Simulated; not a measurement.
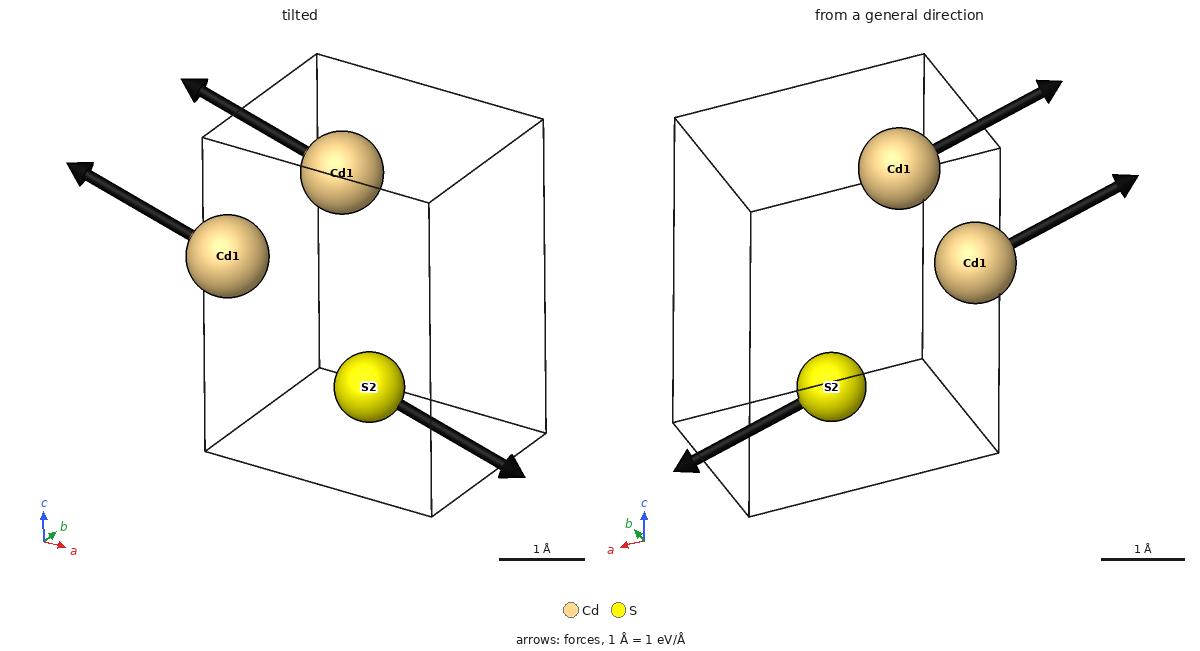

Drawn in the spheres-only manner and seen slightly off an axis and from a general direction. The parallelepiped is the simulation cell. The arrows are the computed forces on the atoms.

System: CdS. Level of theory and settings: DFT PBE+D3(BJ), scalar-relativistic, plane waves, PAW, 420 eV cutoff, a 6×6×8 grid in reciprocal space, Gaussian smearing of 0.05 eV, no spin polarisation.

Question: Judging by the arrows, is the geometry relaxed?

Answer: No. The atoms still feel forces of up to about 1.8 eV/Å, far above a usual threshold of 0.01 to 0.03 eV/Å.

Question: On which atom is the force largest?

Answer: Cd1 and S2, about 1.8 eV/Å.

Source of the structure: a structure listed in the Materials Project. The cell was then strained or its atoms displaced on purpose. It was run through an electronic-structure code as a DFT input.

Timing: the PBE+D3(BJ) single point behind this (2 atoms in its input) took 16 s of wall time on one thread of Arm Neoverse V1, with a peak memory of 0.41 GiB. The host was shared, so the time is rough. The program was a development build.
